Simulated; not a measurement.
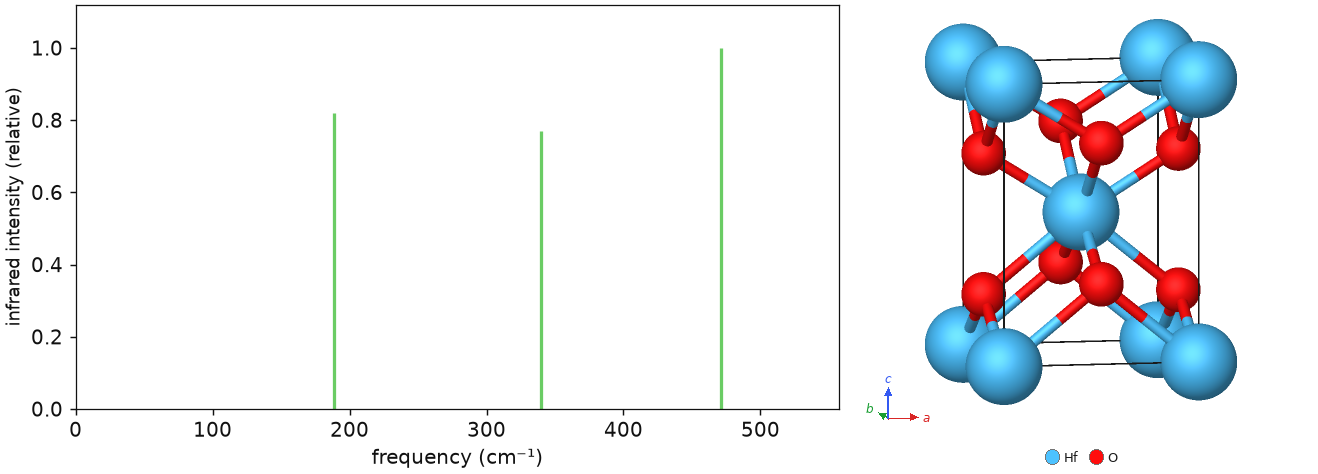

The picture above shows the infrared spectrum of the zone-centre phonons for HfO₂, space group P4_2/nmc (No. 137). The spectrum is scaled to its strongest line. These are zero-field (TO) frequencies; inactive modes don't show. The conventional cell is drawn beside the plot.

Structure:
```cif
data_structure
_symmetry_space_group_name_H-M 'P 1'
_symmetry_Int_Tables_number 1
_cell_length_a 3.4956
_cell_length_b 3.4956
_cell_length_c 4.9920
_cell_angle_alpha 90.000
_cell_angle_beta 90.000
_cell_angle_gamma 90.000
_cell_volume 61.00
loop_
_atom_site_label
_atom_site_type_symbol
_atom_site_fract_x
_atom_site_fract_y
_atom_site_fract_z
_atom_site_occupancy
Hf1 Hf 0.50000 0.50000 0.50000 1
Hf2 Hf 0.00000 0.00000 0.00000 1
O1 O 0.00000 0.50000 0.71661 1
O2 O 0.50000 0.00000 0.78339 1
O3 O 0.50000 0.00000 0.28339 1
O4 O 0.00000 0.50000 0.21661 1
```

Method: infrared-active and silent optical phonons at the zone centre of an insulator with atoms at rest in the given cell, intensity summed over the level, zero macroscopic field, imaginary frequencies are negative; PAW. Level: PBEsol, no spin polarisation.

```tsv
setting	value
wave cutoff	420 eV
k mesh	6×6×6
occupations	fixed
pressure	18 GPa
```

> Which are the strongest infrared lines?

The strongest infrared line is at 471.0 cm⁻¹, followed by 188.8 (82 % of it) and 340.0 (77 % of it).

The PBEsol phonon run behind this took 3.1 min (wall time) on one thread of Intel Xeon 6975P-C (Granite Rapids), with a peak memory of 1.5 GiB. Launch command: `dft run input.yaml --threads 1 --pin off --max-ram 3072MiB --backend cpu --events-out ev --progress --plain --runs-dir out`. The host was shared with other jobs. The program was a development build.
